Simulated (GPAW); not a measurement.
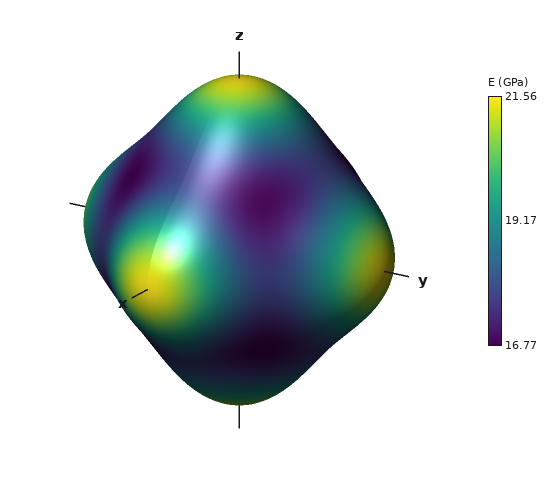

The picture above shows the Young's modulus as a surface whose radius and colour give its value in each direction for CsI, space group Pm-3m (No. 221).

The given structure:
```
CELL_PARAMETERS angstrom
4.61424 0.00000 0.00000
0.00000 4.61424 0.00000
0.00000 0.00000 4.61424
ATOMIC_POSITIONS crystal
Cs 0.00000 0.00000 0.00000
I 0.50000 0.50000 0.50000
```

Calculation (GPAW 26.7.0): PAW DFT in plane waves, on a grid or in atomic orbitals, no spin polarisation; elastic constants in Voigt order on the axes of the given cell. Level: r2SCAN.

- k mesh: 5×5×5
- occupations: Fermi–Dirac
- smearing width: 0.05 eV
- potentials: GPAW PAW data sets (gpaw data 1.2.1), newer versions
- wave cutoff: 600 eV
- read at: relaxed cell
- program settings: basis pw, grid held yes

The cell shown is the relaxed one, at which the result was read.

**How anisotropic is Young's modulus?**

Over all directions E runs from 16.8 to 21.6 GPa, a ratio of 1.29.

**What is E along the Cartesian axes and along their diagonal?**

E is 21.6 GPa along x, y and z alike, and 16.8 GPa along the body diagonal x + y + z.

The r2SCAN elastic-constant run behind this (2 atoms in its input) took 7.1 min (wall time) on one thread of AMD EPYC 7B13 (Zen 3). The host was shared with other jobs.
